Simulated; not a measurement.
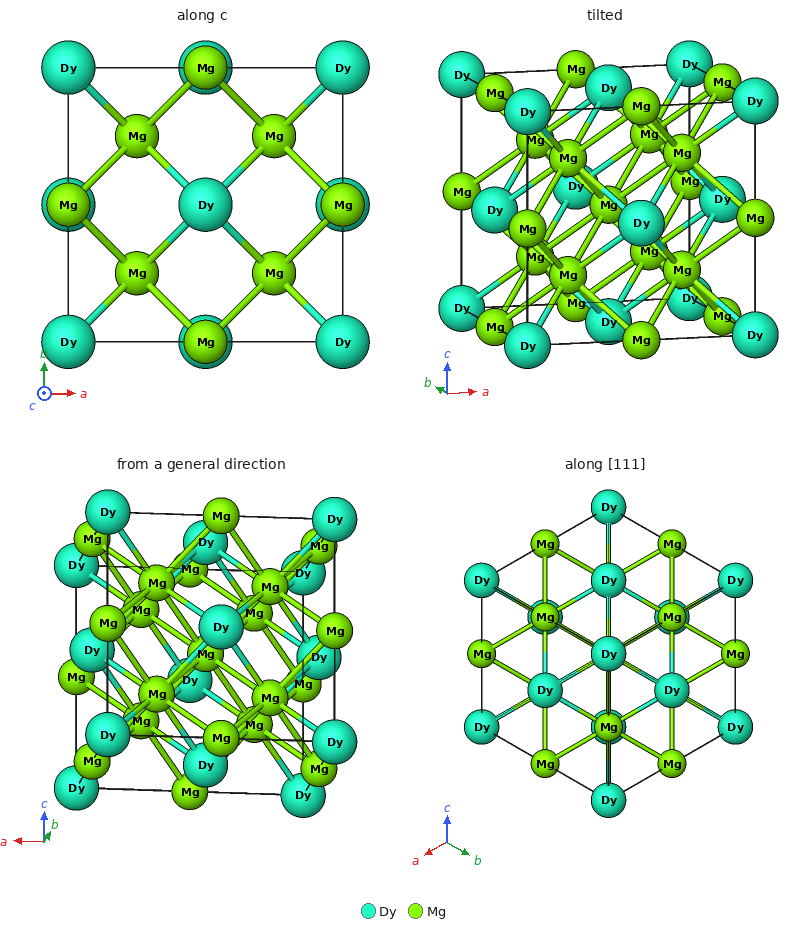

View along the c axis, slightly off an axis, from a general direction and along [111], drawn as a ball-and-stick model. The parallelepiped is the conventional unit cell.

Pairs joined by sticks: Dy–Mg up to 3.52 Å, Mg–Mg up to 3.44 Å (cut-off distances).

What is the formula of the compound?

Answer. DyMg₃. The cell holds 4 Dy, 12 Mg, counting shared atoms by their share.

Which of the Bravais lattices applies?

Answer. Face-centred cubic.

Which of the 230 space groups is it?

Answer. Fm-3m (No. 225), with Dy on 4a, Mg on 4b and Mg on 8c.

Which prototype does it follow?

Answer. D0₃ (BiF₃ or Fe₃Al type).

How far does the bonding extend?

Answer. The bonds build a three-dimensional framework.

The cell started as a structure as deposited in the Crystallography Open Database. Earlier steps of the study may have refined or changed the cell and positions. The program was used for an electronic-structure calculation on it.

The run behind this (4 atoms in its input) needed 1.8 min on one thread (processor not recorded). The program was a development build.
